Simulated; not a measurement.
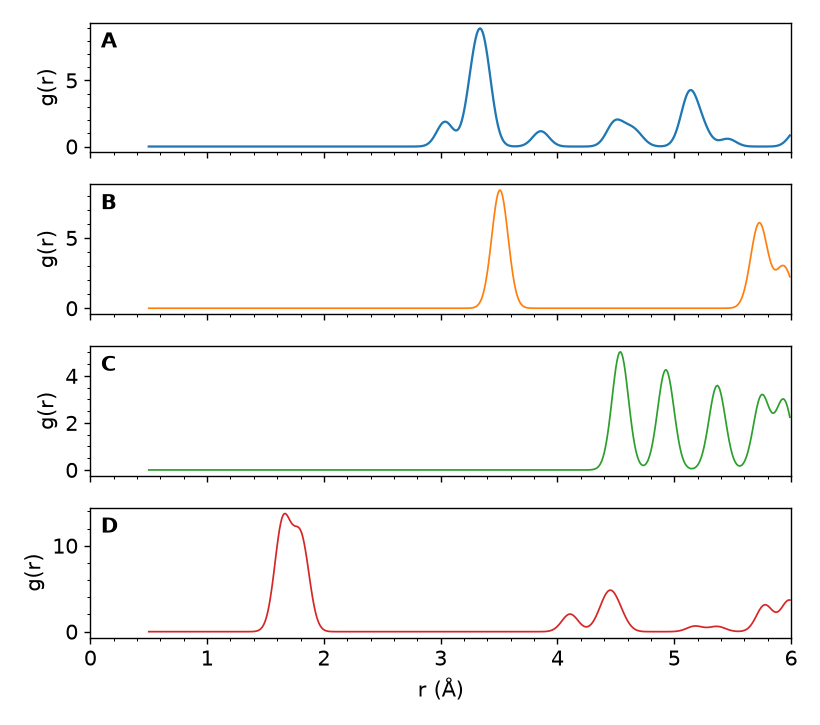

Partial pair correlation functions g(r) computed from the static structure of CsVO3, each distance broadened by a Gaussian of σ = 0.07 Å. Structure used: the geometry relaxed with DFT PBE, scalar-relativistic, plane waves, PAW.

```
Cs V O
1.0
     5.94294    0.00000    0.00000
     0.00000   13.36385    0.00000
     0.00000    0.00000    5.74943
Cs V O
4 4 12
Direct
  0.19181 0.39969 0.75000
  0.19181 0.10031 0.25000
  0.80819 0.60031 0.25000
  0.80819 0.89969 0.75000
  0.63524 0.17467 0.75000
  0.63524 0.32533 0.25000
  0.36476 0.82533 0.25000
  0.36476 0.67467 0.75000
  0.90339 0.14100 0.75000
  0.90339 0.35900 0.25000
  0.09661 0.85900 0.25000
  0.09661 0.64100 0.75000
  0.47719 0.07342 0.75000
  0.47719 0.42658 0.25000
  0.52281 0.92658 0.25000
  0.52281 0.57342 0.75000
  0.56100 0.25000 0.00000
  0.43900 0.75000 0.50000
  0.43900 0.75000 0.00000
  0.56100 0.25000 0.50000
```

Q: Assign each lettered curve to its atom pair.

A: panel A is Cs–O (first distance 3.04 Å); panel B is V–V (first distance 3.51 Å); panel C is Cs–Cs (first distance 4.54 Å); panel D is V–O (first distance 1.65–1.66 Å).

Q: Tabulate the first and second shells, merging distances less than 0.12 Å apart and averaging over sites.

A:
```tsv
pair	first shell (Å)	neighbours in it	second shell (Å)	neighbours in the second
Cs–O	3.04	1 O per Cs	3.27–3.39	7
V–V	3.51	2 V per V	5.71–5.75	4
Cs–Cs	4.54	2 Cs per Cs	4.93	2
V–O	1.65–1.66	2 O per V	1.81	2
```

Run time: the PBE cell relaxation behind this (20 atoms in its input) took 40 s on 4 threads of Intel Xeon Platinum 8488C (Sapphire Rapids). Command: `dft run input.yaml --threads 4 --pin off --max-ram 8192MiB --backend cpu --events-out ev --progress --plain --runs-dir out`. The host was shared, so the time is rough. The program was a development build.
